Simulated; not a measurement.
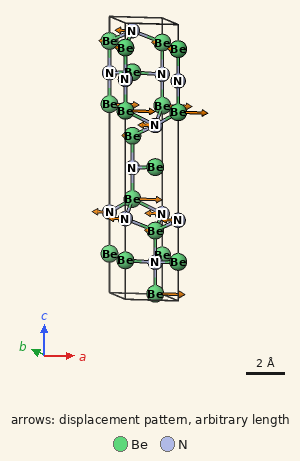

Phonons of solid Be3N2 at 1.02 times its rest volume, space group R3m (No. 160), at the zone centre. The optical levels lie at 351 (×2), 394, 452 (×2), 574 (×2), 689, 817, 908, 915 (×2) cm⁻¹. One mode is drawn. Displacements are drawn as orange arrows; their common scale and sign are arbitrary. The picture is a ball-and-stick view of the conventional cell (3 times the calculation's cell), seen from a free direction. Lengths and directions refer to the drawn axes.

Theory: DFT PBEsol, scalar-relativistic, plane waves, PAW. Settings: plane-wave cutoff 420 eV; k-point mesh 9 × 9 × 9; occupations fixed; no spin polarisation.

Frequencies are those without the non-analytic (LO–TO) term.

To which level does it belong?

The level at 452 cm⁻¹. This is the E mode (doubly degenerate; one member of the set is drawn), optical level 3 of 8, counted from below, infrared- and Raman-active by symmetry. All motion is along a; the kinetic energy is shared as Be 71 %, N 29 %. Its infrared intensity is 30 (D/Å)²/amu for the set.

The PBEsol phonon run behind this took 2.9 min (wall time) on one thread (processor not recorded). The program was a development build.
